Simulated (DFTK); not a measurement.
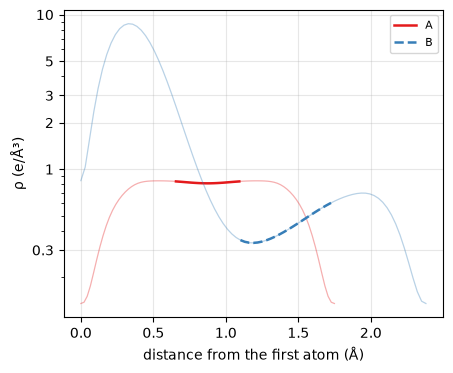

The picture shows: TiB2. Valence pseudo-density along straight lines between neighbouring atoms. Thin, pale parts lie inside the atomic spheres.

Space group P6/mmm; computed pressure about −5 GPa in this cell.

The calculation used Kohn-Sham DFT of a periodic cell, PBEsol, dojo.nc.sr.PBEsol.v0_4_1.standard.upf (DFTK).

Core electrons are replaced by pseudopotentials, and the valence fields are smoothed inside the atomic spheres.

```yaml
crystal:
  lattice:
    - [3.02920, 0.00000, 0.00000]
    - [-1.51460, 2.62336, 0.00000]
    - [0.00000, 0.00000, 3.22840]
  atoms:
    - { symbol: Ti, position: [0.00000, 0.00000, 0.00000] }
    - { symbol: B, position: [0.66667, 0.33333, 0.50000] }
    - { symbol: B, position: [0.33333, 0.66667, 0.50000] }
```

### Which curve belongs to which contact (B–B and Ti–B)? The first atom named is at distance zero.

Curve A: B–B (1.75 Å): ρ is about 0.81 e/Å³ halfway. Curve B: Ti–B (2.38 Å): the density is about 0.33 e/Å³ at the midpoint.

A run of the PBEsol single point behind this (3 atoms in its input) needed 2.1 min of wall time on one thread of Intel Xeon Platinum 8488C (Sapphire Rapids). Command: `julia --threads=1 run.jl`. The host was shared with other jobs.
